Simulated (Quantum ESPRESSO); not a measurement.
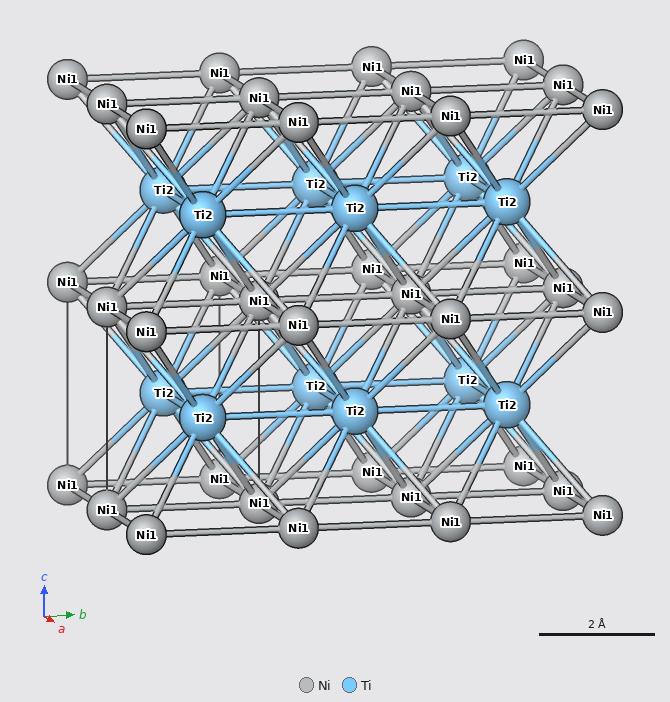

**Figure 1.** The input geometry (ball-and-stick view of the cell of the calculation, repeated 2 × 3 × 2, seen slightly off an axis; atoms are numbered from 1 in the order of the input). Near neighbours in the crystal (not all of them lie inside the picture): Ni has 4 Ni at 2.74 Å and 8 Ti at 2.64 Å; Ti has 8 Ni at 2.64 Å and 4 Ti at 2.74 Å.

# Projected density-of-states run, with input and output: TiNi (part 1 of 3)

The run: projected density-of-states run of TiNi (P4/mmm, 2 atoms in the cell). Method and program: Kohn-Sham DFT of a periodic cell, PBEsol, DFT+U, GBRV 1.5 PBEsol, spin-polarised (Quantum ESPRESSO 7.5).

The structure derives from a Materials Project entry.

## What the program printed
```
This program is part of the open-source Quantum ESPRESSO suite
     for quantum simulation of materials; please cite
         "P. Giannozzi et al., J. Phys.:Condens. Matter 21 395502 (2009);
         "P. Giannozzi et al., J. Phys.:Condens. Matter 29 465901 (2017);
         "P. Giannozzi et al., J. Chem. Phys. 152 154105 (2020);
          URL
     in publications or presentations arising from this work. More details at

     Message from routine setup:
     using ibrav=0 with symmetry is DISCOURAGED, use correct ibrav instead

     K-points division:     npool     =       2
     Subspace diagonalization in iterative solution of the eigenvalue problem:
     a serial algorithm will be used

     G-vector sticks info
     --------------------
     sticks:   dense  smooth     PW     G-vecs:    dense   smooth      PW
     Sum         761     377    121                20929     7341    1393

     Using Slab Decomposition

     bravais-lattice index     =            0
     lattice parameter (alat)  =       8.0000  a.u.
     unit-cell volume          =     180.8924 (a.u.)^3
     number of atoms/cell      =            2
     number of atomic types    =            2
     number of electrons       =        30.00
     number of Kohn-Sham states=           25
     kinetic-energy cutoff     =      45.0000  Ry
     charge density cutoff     =     360.0000  Ry
     scf convergence threshold =      4.0E-10
     mixing beta               =       0.3000
     number of iterations used =            8  plain     mixing
     Exchange-correlation= SLA  PW   PSX  PSC
                           (   1   4  10   8   0   0   0)
     Hubbard projectors: ortho-atomic
     Hubbard parameters of DFT+U (Dudarev formulation) in eV:
     U(Ni-3d) =  1.0000
     U(Ti-3d) =  1.0000

     Internal variables: lda_plus_u =T, lda_plus_u_kind = 0

     Internal variables: orbital_resolved =F, hub_pot_fix =F, apply_U = F

     celldm(1)=   8.000000  celldm(2)=   0.000000  celldm(3)=   0.000000
     celldm(4)=   0.000000  celldm(5)=   0.000000  celldm(6)=   0.000000

     crystal axes: (cart. coord. in units of alat)
               a(1) = (   0.646240   0.000000   0.000000 )
               a(2) = (   0.000000   0.646240   0.000000 )
               a(3) = (   0.000000   0.000000   0.845986 )

     reciprocal axes: (cart. coord. in units 2 pi/alat)
               b(1) = (  1.547413  0.000000  0.000000 )
               b(2) = (  0.000000  1.547413  0.000000 )
               b(3) = (  0.000000  0.000000  1.182053 )

     PseudoPot. # 1 for Ni read from file:
     ni_pbesol_v1.4.uspp.F.UPF
     Pseudo is Ultrasoft + core correction, Zval = 18.0
     Generated by new atomic code, or converted to UPF format
     Using radial grid of  865 points,  6 beta functions with:
                l(1) =   0
                l(2) =   0
                l(3) =   1
                l(4) =   1
                l(5) =   2
                l(6) =   2
     Q(r) pseudized with 10 coefficients,  rinner =    0.980   0.980   0.980
                                                       0.980   0.980

     PseudoPot. # 2 for Ti read from file:
     ti_pbesol_v1.4.uspp.F.UPF
     Pseudo is Ultrasoft + core correction, Zval = 12.0
     Generated by new atomic code, or converted to UPF format
     Using radial grid of  851 points,  6 beta functions with:
                l(1) =   0
                l(2) =   0
                l(3) =   1
                l(4) =   1
                l(5) =   2
                l(6) =   2
     Q(r) pseudized with  6 coefficients,  rinner =    1.000   1.000   1.000
                                                       1.000   1.000

     atomic species   valence    mass     pseudopotential
     Ni               18.00    58.69340     Ni( 1.00)
     Ti               12.00    47.86700     Ti( 1.00)

     Starting magnetic structure
     atomic species   magnetization
     Ni              0.056
     Ti             -0.083

     16 Sym. Ops., with inversion, found

   Cartesian axes

     site n.     atom                  positions (alat units)
         1        Ni     tau(   1) = (   0.0000000   0.0000000   0.0000000  )
         2        Ti     tau(   2) = (   0.3231199   0.3231199   0.4229928  )

     number of k points=    18  Fermi-Dirac smearing, width (Ry)=  0.0037
                       cart. coord. in units 2pi/alat
        k(    1) = (   0.0000000   0.0000000   0.0000000), wk =   0.0156250
        k(    2) = (   0.0000000   0.0000000   0.2955133), wk =   0.0312500
        k(    3) = (   0.0000000   0.0000000  -0.5910267), wk =   0.0156250
        k(    4) = (   0.0000000   0.3868533   0.0000000), wk =   0.0625000
        k(    5) = (   0.0000000   0.3868533   0.2955133), wk =   0.1250000
        k(    6) = (   0.0000000   0.3868533  -0.5910267), wk =   0.0625000
        k(    7) = (   0.0000000  -0.7737066   0.0000000), wk =   0.0312500
        k(    8) = (   0.0000000  -0.7737066   0.2955133), wk =   0.0625000
        k(    9) = (   0.0000000  -0.7737066  -0.5910267), wk =   0.0312500
        k(   10) = (   0.3868533   0.3868533   0.0000000), wk =   0.0625000
        k(   11) = (   0.3868533   0.3868533   0.2955133), wk =   0.1250000
        k(   12) = (   0.3868533   0.3868533  -0.5910267), wk =   0.0625000
        k(   13) = (   0.3868533  -0.7737066   0.0000000), wk =   0.0625000
        k(   14) = (   0.3868533  -0.7737066   0.2955133), wk =   0.1250000
        k(   15) = (   0.3868533  -0.7737066  -0.5910267), wk =   0.0625000
        k(   16) = (  -0.7737066  -0.7737066   0.0000000), wk =   0.0156250
        k(   17) = (  -0.7737066  -0.7737066   0.2955133), wk =   0.0312500
        k(   18) = (  -0.7737066  -0.7737066  -0.5910267), wk =   0.0156250

     Dense  grid:    20929 G-vectors     FFT dimensions: (  32,  32,  45)

     Smooth grid:     7341 G-vectors     FFT dimensions: (  24,  24,  30)

     Check: negative core charge=   -0.000014
     Generating pointlists ...
     new r_m :   0.2569 (alat units)  2.0549 (a.u.) for type    1
     new r_m :   0.2569 (alat units)  2.0549 (a.u.) for type    2

     Initial potential from superposition of free atoms

     starting charge      27.0000, renormalised to      30.0000

     negative rho (up, down):  6.099E-04 7.208E-04

     STARTING HUBBARD OCCUPATIONS:

     =================== HUBBARD OCCUPATIONS ===================
     ------------------------ ATOM    1 ------------------------
     Tr[ns(  1)] (up, down, total) =   5.00000  3.00000  8.00000
     Atomic magnetic moment for atom   1 =   2.00000
     SPIN  1
     eigenvalues:
       1.000  1.000  1.000  1.000  1.000
     eigenvectors (columns):
       1.000  0.000  0.000  0.000  0.000
       0.000  1.000  0.000  0.000  0.000
       0.000  0.000  1.000  0.000  0.000
       0.000  0.000  0.000  1.000  0.000
       0.000  0.000  0.000  0.000  1.000
     occupation matrix ns (before diag.):
       1.000  0.000  0.000  0.000  0.000
       0.000  1.000  0.000  0.000  0.000
       0.000  0.000  1.000  0.000  0.000
       0.000  0.000  0.000  1.000  0.000
       0.000  0.000  0.000  0.000  1.000
     SPIN  2
     eigenvalues:
       0.600  0.600  0.600  0.600  0.600
     eigenvectors (columns):
       1.000  0.000  0.000  0.000  0.000
       0.000  1.000  0.000  0.000  0.000
       0.000  0.000  1.000  0.000  0.000
       0.000  0.000  0.000  1.000  0.000
       0.000  0.000  0.000  0.000  1.000
     occupation matrix ns (before diag.):
       0.600  0.000  0.000  0.000  0.000
       0.000  0.600  0.000  0.000  0.000
       0.000  0.000  0.600  0.000  0.000
       0.000  0.000  0.000  0.600  0.000
       0.000  0.000  0.000  0.000  0.600
     ------------------------ ATOM    2 ------------------------
     Tr[ns(  2)] (up, down, total) =   0.00000  1.00000  1.00000
     Atomic magnetic moment for atom   2 =  -1.00000
     SPIN  1
     eigenvalues:
       0.000  0.000  0.000  0.000  0.000
     eigenvectors (columns):
       1.000  0.000  0.000  0.000  0.000
       0.000  1.000  0.000  0.000  0.000
       0.000  0.000  1.000  0.000  0.000
       0.000  0.000  0.000  1.000  0.000
       0.000  0.000  0.000  0.000  1.000
     occupation matrix ns (before diag.):
       0.000  0.000  0.000  0.000  0.000
       0.000  0.000  0.000  0.000  0.000
       0.000  0.000  0.000  0.000  0.000
       0.000  0.000  0.000  0.000  0.000
       0.000  0.000  0.000  0.000  0.000
     SPIN  2
     eigenvalues:
       0.200  0.200  0.200  0.200  0.200
     eigenvectors (columns):
       1.000  0.000  0.000  0.000  0.000
       0.000  1.000  0.000  0.000  0.000
       0.000  0.000  1.000  0.000  0.000
       0.000  0.000  0.000  1.000  0.000
       0.000  0.000  0.000  0.000  1.000
     occupation matrix ns (before diag.):
       0.200  0.000  0.000  0.000  0.000
       0.000  0.200  0.000  0.000  0.000
       0.000  0.000  0.200  0.000  0.000
       0.000  0.000  0.000  0.200  0.000
       0.000  0.000  0.000  0.000  0.200

     Number of occupied Hubbard levels =    9.0000

     Atomic wfc used for Hubbard projectors are orthogonalized

     Starting wfcs are   23 randomized atomic wfcs +    2 random wfcs

     Self-consistent Calculation

     iteration #  1     ecut=    45.00 Ry     beta= 0.30
     Davidson diagonalization with overlap
     ethr =  1.00E-02,  avg # of iterations =  5.6

     =================== HUBBARD OCCUPATIONS ===================
     ------------------------ ATOM    1 ------------------------
     Tr[ns(  1)] (up, down, total) =   0.37460  0.31329  0.68789
     Atomic magnetic moment for atom   1 =   0.06131
     SPIN  1
     eigenvalues:
       0.049  0.050  0.077  0.099  0.099
     eigenvectors (columns):
       1.000 -0.000  0.000 -0.000 -0.000
       0.000  0.000 -0.000  0.746  0.666
      -0.000  0.000 -0.000  0.666 -0.746
      -0.000 -1.000 -0.000  0.000  0.000
      -0.000 -0.000  1.000  0.000 -0.000
     occupation matrix ns (before diag.):
       0.049 -0.000  0.000  0.000  0.000
      -0.000  0.099 -0.000  0.000  0.000
       0.000 -0.000  0.099  0.000  0.000
       0.000  0.000  0.000  0.050 -0.000
       0.000  0.000  0.000 -0.000  0.077
     SPIN  2
     eigenvalues:
       0.043  0.047  0.066  0.079  0.079
     eigenvectors (columns):
       1.000 -0.000  0.000 -0.000 -0.000
       0.000  0.000 -0.000  0.656  0.755
      -0.000  0.000 -0.000  0.755 -0.656
      -0.000 -1.000 -0.000  0.000  0.000
      -0.000 -0.000  1.000  0.000 -0.000
     occupation matrix ns (before diag.):
       0.043 -0.000  0.000  0.000  0.000
      -0.000  0.079 -0.000  0.000  0.000
       0.000 -0.000  0.079  0.000  0.000
       0.000  0.000  0.000  0.047 -0.000
       0.000  0.000  0.000 -0.000  0.066
     ------------------------ ATOM    2 ------------------------
     Tr[ns(  2)] (up, down, total) =   3.53860  3.88297  7.42157
     Atomic magnetic moment for atom   2 =  -0.34437
     SPIN  1
     eigenvalues:
       0.545  0.727  0.727  0.745  0.794
     eigenvectors (columns):
      -0.000 -0.000  0.000 -1.000  0.000
      -0.000 -0.657  0.753  0.000  0.000
      -0.000 -0.753 -0.657  0.000  0.000
       1.000 -0.000  0.000 -0.000 -0.000
       0.000  0.000  0.000  0.000  1.000
     occupation matrix ns (before diag.):
       0.745 -0.000 -0.000  0.000  0.000
      -0.000  0.727 -0.000  0.000  0.000
      -0.000 -0.000  0.727  0.000  0.000
       0.000  0.000  0.000  0.545 -0.000
       0.000  0.000  0.000 -0.000  0.794
     SPIN  2
     eigenvalues:
       0.699  0.768  0.768  0.822  0.826
     eigenvectors (columns):
      -0.000 -0.000  0.000 -0.000 -1.000
      -0.000 -0.597  0.802  0.000  0.000
      -0.000 -0.802 -0.597  0.000  0.000
       1.000 -0.000  0.000 -0.000 -0.000
       0.000  0.000  0.000  1.000 -0.000
     occupation matrix ns (before diag.):
       0.826 -0.000 -0.000  0.000  0.000
      -0.000  0.768 -0.000  0.000  0.000
      -0.000 -0.000  0.768  0.000  0.000
       0.000  0.000  0.000  0.699 -0.000
       0.000  0.000  0.000 -0.000  0.822

     Number of occupied Hubbard levels =    8.1095

     negative rho (up, down):  2.485E-04 2.280E-04

     total energy              =    -442.80563502 Ry
     estimated scf accuracy    <      65.46820381 Ry

     total magnetization       =    -0.24 Bohr mag/cell
     absolute magnetization    =     0.47 Bohr mag/cell

     iteration #  2     ecut=    45.00 Ry     beta= 0.30
     Davidson diagonalization with overlap
     ethr =  1.00E-02,  avg # of iterations =  3.2

     negative rho (up, down):  3.757E-04 3.606E-04

     total energy              =    -462.56359723 Ry
     estimated scf accuracy    <      24.86333743 Ry

     total magnetization       =     0.04 Bohr mag/cell
     absolute magnetization    =     0.09 Bohr mag/cell

     iteration #  3     ecut=    45.00 Ry     beta= 0.30
     Davidson diagonalization with overlap
     ethr =  1.00E-02,  avg # of iterations =  2.1

     negative rho (up, down):  5.199E-04 5.082E-04

     total energy              =    -461.49534944 Ry
     estimated scf accuracy    <       7.08169102 Ry

     total magnetization       =    -0.03 Bohr mag/cell
     absolute magnetization    =     0.11 Bohr mag/cell

     iteration #  4     ecut=    45.00 Ry     beta= 0.30
     Davidson diagonalization with overlap
     ethr =  1.00E-02,  avg # of iterations =  2.1

     negative rho (up, down):  6.257E-04 5.402E-04

     total energy              =    -461.65330191 Ry
     estimated scf accuracy    <       0.87613630 Ry

     total magnetization       =     0.13 Bohr mag/cell
     absolute magnetization    =     0.58 Bohr mag/cell

     iteration #  5     ecut=    45.00 Ry     beta= 0.30
     Davidson diagonalization with overlap
     ethr =  2.92E-03,  avg # of iterations =  2.4

     negative rho (up, down):  5.772E-04 5.052E-04

     total energy              =    -461.95110910 Ry
     estimated scf accuracy    <       6.45480506 Ry

     total magnetization       =    -0.29 Bohr mag/cell
     absolute magnetization    =     0.32 Bohr mag/cell

     iteration #  6     ecut=    45.00 Ry     beta= 0.30
     Davidson diagonalization with overlap
     ethr =  2.92E-03,  avg # of iterations =  2.0

     negative rho (up, down):  5.827E-04 4.976E-04

     total energy              =    -462.08916339 Ry
     estimated scf accuracy    <       1.34426826 Ry

     total magnetization       =    -0.15 Bohr mag/cell
     absolute magnetization    =     0.27 Bohr mag/cell

     iteration #  7     ecut=    45.00 Ry     beta= 0.30
     Davidson diagonalization with overlap
     ethr =  2.92E-03,  avg # of iterations =  1.0

     negative rho (up, down):  5.234E-04 4.205E-04

     total energy              =    -462.13850508 Ry
     estimated scf accuracy    <       0.09359658 Ry

     total magnetization       =    -0.09 Bohr mag/cell
     absolute magnetization    =     0.54 Bohr mag/cell

     iteration #  8     ecut=    45.00 Ry     beta= 0.30
     Davidson diagonalization with overlap
     ethr =  3.12E-04,  avg # of iterations =  1.6

     negative rho (up, down):  5.291E-04 4.133E-04

     total energy              =    -462.11779664 Ry
     estimated scf accuracy    <       0.35228208 Ry

     total magnetization       =    -0.08 Bohr mag/cell
     absolute magnetization    =     0.28 Bohr mag/cell

     iteration #  9     ecut=    45.00 Ry     beta= 0.30
     Davidson diagonalization with overlap
     ethr =  3.12E-04,  avg # of iterations =  1.4

     negative rho (up, down):  5.288E-04 4.135E-04

     total energy              =    -462.18810870 Ry
     estimated scf accuracy    <       0.43413328 Ry

     total magnetization       =    -0.04 Bohr mag/cell
     absolute magnetization    =     0.42 Bohr mag/cell

     iteration # 10     ecut=    45.00 Ry     beta= 0.30
     Davidson diagonalization with overlap
     ethr =  3.12E-04,  avg # of iterations =  1.0

     negative rho (up, down):  5.261E-04 4.092E-04

     total energy              =    -462.19064173 Ry
     estimated scf accuracy    <       0.41810380 Ry

     total magnetization       =    -0.04 Bohr mag/cell
     absolute magnetization    =     0.42 Bohr mag/cell

     iteration # 11     ecut=    45.00 Ry     beta= 0.30
     Davidson diagonalization with overlap
     ethr =  3.12E-04,  avg # of iterations =  1.2

     negative rho (up, down):  4.931E-04 3.910E-04

     total energy              =    -462.14187581 Ry
     estimated scf accuracy    <       0.51521288 Ry

     total magnetization       =    -0.03 Bohr mag/cell
     absolute magnetization    =     0.43 Bohr mag/cell

     iteration # 12     ecut=    45.00 Ry     beta= 0.30
     Davidson diagonalization with overlap
     ethr =  3.12E-04,  avg # of iterations =  1.0

     negative rho (up, down):  4.969E-04 3.967E-04

     total energy              =    -462.16696938 Ry
     estimated scf accuracy    <       0.00064064 Ry

     total magnetization       =    -0.07 Bohr mag/cell
     absolute magnetization    =     0.32 Bohr mag/cell

     iteration # 13     ecut=    45.00 Ry     beta= 0.30
     Davidson diagonalization with overlap
     ethr =  2.14E-06,  avg # of iterations =  2.1

     negative rho (up, down):  4.974E-04 3.973E-04

     total energy              =    -462.16822995 Ry
     estimated scf accuracy    <       0.01602857 Ry

     total magnetization       =    -0.12 Bohr mag/cell
     absolute magnetization    =     0.36 Bohr mag/cell

     iteration # 14     ecut=    45.00 Ry     beta= 0.30
     Davidson diagonalization with overlap
     ethr =  2.14E-06,  avg # of iterations =  1.0

     negative rho (up, down):  5.001E-04 3.964E-04

     total energy              =    -462.16688497 Ry
     estimated scf accuracy    <       0.02371894 Ry

     total magnetization       =    -0.13 Bohr mag/cell
     absolute magnetization    =     0.37 Bohr mag/cell

     iteration # 15     ecut=    45.00 Ry     beta= 0.30
     Davidson diagonalization with overlap
     ethr =  2.14E-06,  avg # of iterations =  2.0

     negative rho (up, down):  5.029E-04 3.951E-04

     total energy              =    -462.16708418 Ry
     estimated scf accuracy    <       0.00367089 Ry

     total magnetization       =    -0.10 Bohr mag/cell
     absolute magnetization    =     0.36 Bohr mag/cell

     iteration # 16     ecut=    45.00 Ry     beta= 0.30
     Davidson diagonalization with overlap
     ethr =  2.14E-06,  avg # of iterations =  1.0

     negative rho (up, down):  4.982E-04 3.904E-04

     total energy              =    -462.16713360 Ry
     estimated scf accuracy    <       0.00043853 Ry

     total magnetization       =    -0.09 Bohr mag/cell
     absolute magnetization    =     0.37 Bohr mag/cell

     iteration # 17     ecut=    45.00 Ry     beta= 0.30
     Davidson diagonalization with overlap
     ethr =  1.46E-06,  avg # of iterations =  1.0

     negative rho (up, down):  4.990E-04 3.896E-04

     total energy              =    -462.16718677 Ry
     estimated scf accuracy    <       0.00008106 Ry

     total magnetization       =    -0.11 Bohr mag/cell
     absolute magnetization    =     0.36 Bohr mag/cell
```

Run time: the Quantum ESPRESSO run behind this (2 atoms in its input) took 1.7 min (wall time) on 2 MPI ranks of Intel Xeon at 2.5 GHz (Skylake/Cascade Lake). The host was shared with other jobs.
